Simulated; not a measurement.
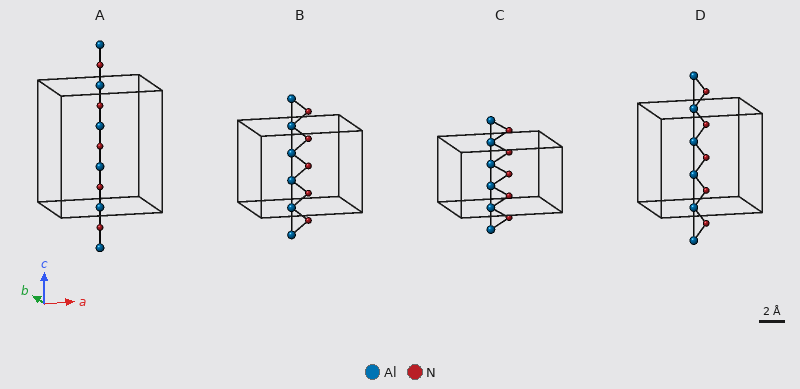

4 geometries from one relaxation of a wire of composition AlN, in shuffled order. A ball-and-stick model of the 3 repeat of the cell, with the vacuum cut short, seen slightly off an axis.

Case: strip chain of atoms.

The calculation used DFT PBEsol, scalar-relativistic, plane waves, PAW. (plane-wave cutoff 420 eV; k-point mesh 1 × 1 × 35; occupations gaussian; smearing width 0.05 eV; collinear spin; cell relaxed at fixed a, b, alpha, beta, gamma; force threshold 0.01 eV/Å; at most 45 steps)

Put them in the order of the run, from the start to the converged end.

C, B, D, A. They are steps 0, 5, 13, 29, at +5.998 eV per cell of the calculation, +2.718 eV per cell of the calculation, +2.446 eV per cell of the calculation relative to the last. After 25 accepted moves (29 points after the start) the energy has fallen by 5.998 eV per cell of the calculation. The largest force component goes from 2 to 0.00048 eV/Å. The line search rejected the trial step at point 16 of the run, counted from 0. At 3 points the geometry stayed and the basis and grid were re-selected for the new cell (energy shift of 1.477 eV per cell of the calculation at most each time). The largest moves relative to the structure's centre, 0.77 Å, are those of Al and N atoms. Largest moves by element: Al 0.77 Å, N 0.77 Å. Along the periodic axis the drawn cell goes c 5.425 → 10.102 Å (+86.2 %). Near-neighbour distances that change, for instance: N–N 1.808 → 3.367 Å, Al–Al 1.808 → 3.367 Å, Al–N 1.782 → 1.684 Å. Near contacts open: Al–Al (1.81 → 3.37 Å). Among the angles between lasting bonds that change: N–Al–N 61.0° → 180.0°, Al–N–Al 61.0° → 180.0°. The program noted that the starting moments weren't kept. The run may lie on a higher electronic state than the lowest, so the end point isn't shown to be the ground-state structure. The run took 10 min on 2 threads of Intel(R) Xeon(R) Processor @ 2.50GHz (Skylake/Cascade Lake), on a shared host, peak memory 0.58 GiB.
